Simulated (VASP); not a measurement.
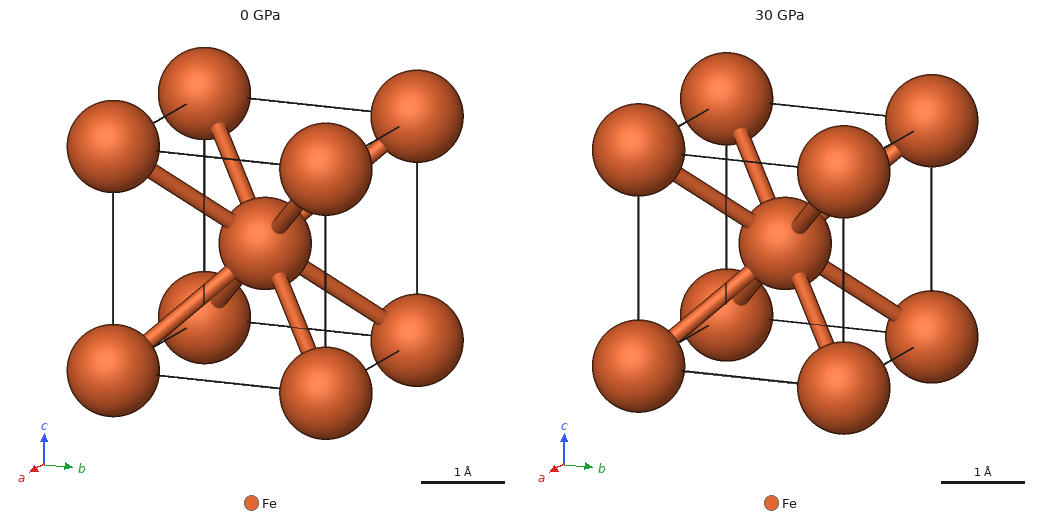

Fe, body-centred cubic (W type), space group Im-3m (No. 229), relaxed (cell and atoms) under a series of hydrostatic pressures; the conventional cell is drawn at the lowest and the highest, to one scale (sticks follow a distance rule). The start was a structure as deposited in the Crystallography Open Database.

Alike in all runs: VASP 6.6.1; functional PBEsol; VASP's PAW PBE potentials, release 64 (Fe); cutoff 600 eV; k mesh 10 × 10 × 10 on the run's cell of 1 atom; occupations fermi-dirac, width 0.05 eV; collinear spin, ferromagnetic start; no spin-orbit coupling.

```tsv
pressure (GPa)	volume (Å³/atom)	a (Å)	moment (μB/atom)
0.0	10.833	2.788	2.12
2.0	10.748	2.781	2.12
5.0	?	?	?
10.0	10.410	2.751	2.07
20.0	10.036	2.718	1.98
30.0	9.735	2.690	1.92
```

Question: Fit a third-order Birch-Murnaghan equation to the rows given and use it to fill in the volume that is left out.

Answer: The fit gives V0 = 10.84 Å³/atom, B0 = 225 GPa and B0′ = 4.0, which puts the volume at 5.0 GPa at 10.61 Å³/atom. The run gave volume 10.617 Å³/atom; a 2.769 Å; moment 2.11 μB/atom.

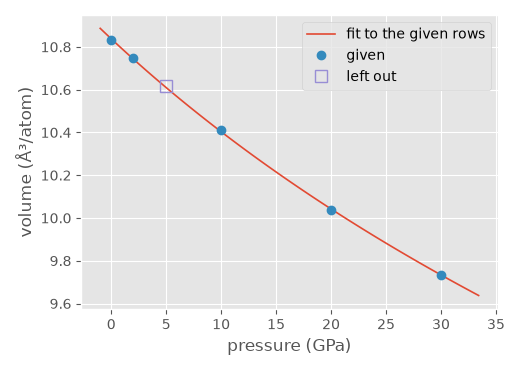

Volume against pressure, with the fit. The structure was kept in its own symmetry, so a change to another phase within this range wouldn't be seen.

Caveat: the PAW data sets were made with another functional, which shifts forces and pressure a little.

Timing: 6 timed runs behind this (PBEsol cell relaxation) took 17 to 56 s of wall time each (median 27 s), on one MPI rank of AMD EPYC 9R45 (Zen 5). Launch command: `mpirun -np 1 vasp_std > vasp.out`. The hosts were shared with other jobs, which can slow a run.
